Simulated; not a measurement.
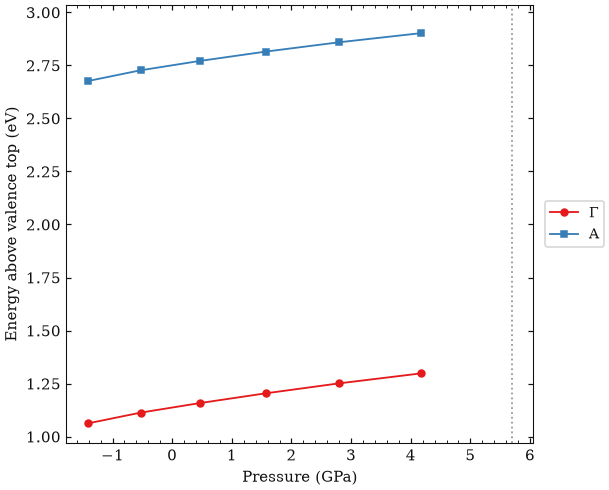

Lowest conduction level at each named k point, counted from the valence-band top at Γ. One run is left out (dotted line).

System: wurtzite CdSe, space group P6_3mc, 4 atoms in the cell. The cell is scaled at fixed shape and fractional positions. At 28.10 Å³/atom, a = 4.300 Å, c = 7.020 Å (hexagonal axes). Method: r2SCAN, all-electron LAPW, no spin polarisation, no spin-orbit coupling, 7×7×4 k mesh.

```csv
pressure,Γ (eV),A (eV),volume (Å³/atom)
−1.4 GPa,1.06,2.68,29.79
−0.5 GPa,1.11,2.73,29.23
0.5 GPa,1.16,2.77,28.66
1.6 GPa,1.20,2.81,28.10
2.8 GPa,1.25,2.86,27.54
4.2 GPa,1.30,2.90,26.98
```

Q: Estimate the values at 5.7 GPa.

A: Fits through the other points give 1.37 eV at Γ (a straight line) and 2.94 eV at A (a parabola). The run itself gives 1.35 and 2.94 eV, within 0.02 eV of the estimates.

Q: What are the pressure coefficients?

A: Straight lines through the points have slopes of +39 at Γ and +37 at A (meV per GPa).

The valence top at Γ is single at −1.4 GPa and twofold at 5.7 GPa, so the reference level changes its character along the series. Spin-orbit coupling is left out, which matters for Se. LDA, GGA and most meta-GGA functionals understate gaps.

Wall times with 4 atoms in the input: r2SCAN single point (6 runs), 38 to 45 s each on 2 threads of Arm Neoverse V1; r2SCAN band structure, 80 s on 2 threads of Intel Xeon at 2.5 GHz (Skylake/Cascade Lake). The times give a sense of scale, and aren't a controlled comparison. The hosts were shared with other jobs. The program was a development build.
